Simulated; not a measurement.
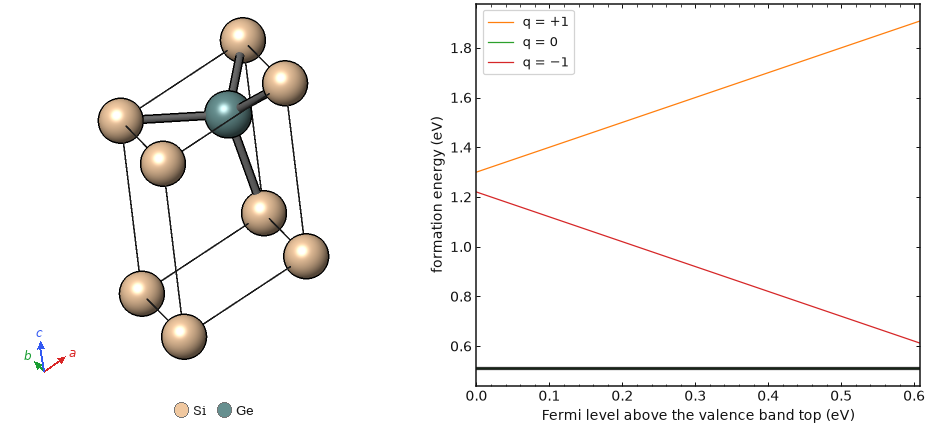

Method: charge states of a point defect in a periodic supercell, each relaxed, energies over the elements' standard states with the Fermi level at the host's valence band top, point-charge and potential alignment terms added, no band filling term, levels over that top; plane waves with PAW datasets; energies extrapolated to zero smearing. Level: PBE, allowed.

host atoms in supercell 32; wave cutoff 420 eV; k mesh 2×2×2; occupations Gaussian; smearing width 0.01 eV; k shift (0.5, 0.5, 0.5) (mesh steps); start displacement 0 Å; defect kind substitution; removed element Ge; added element Sn; defect place (0.75, 0.75, 0.75) (fraction of the host cell vector); host gap 0.608 eV; static dielectric xx yy zz (15.16, 15.16, 15.16).

Cell as given: a = 3.959 Å, b = 3.959 Å, c = 3.959 Å, α = 60.00°, β = 60.00°, γ = 60.00°; 2 atoms.

Formation energy of each charge state against the Fermi level for substitution (removed Ge, added Sn) in SiGe. The thick line follows the lowest charge state; the axis spans the host's computed gap. The cell is drawn beside the plot.

Of the charges run, 0 is the lowest at every Fermi level in the gap, so no transition level between them lies inside it. Of the charges run, the lowest is 0 at the valence band top, 0 at mid-gap and 0 at the conduction band bottom, 0.61 eV higher. With the Fermi level at mid-gap the formation energy is 0.5 eV against the elements' standard states.

Note: charged cell in a neutralising background; coarse k mesh; fractional moment from partly filled bands; narrow smearing for a metal; potential alignment in doubt; small supercell; symmetry that the supercell leaves at the site kept.

Wall times with 32 atoms in the input: PBE single point, 7.3 s; PBE relaxation (3 runs), 51 to 99 s each. They ran on 4 threads (processor not recorded). Launch command: `dft run input.yaml --threads 4 --pin off --max-ram 6144MiB --backend cpu --events-out ev --progress --plain --runs-dir out`. Each time covers all that its run computed. The program was a development build.
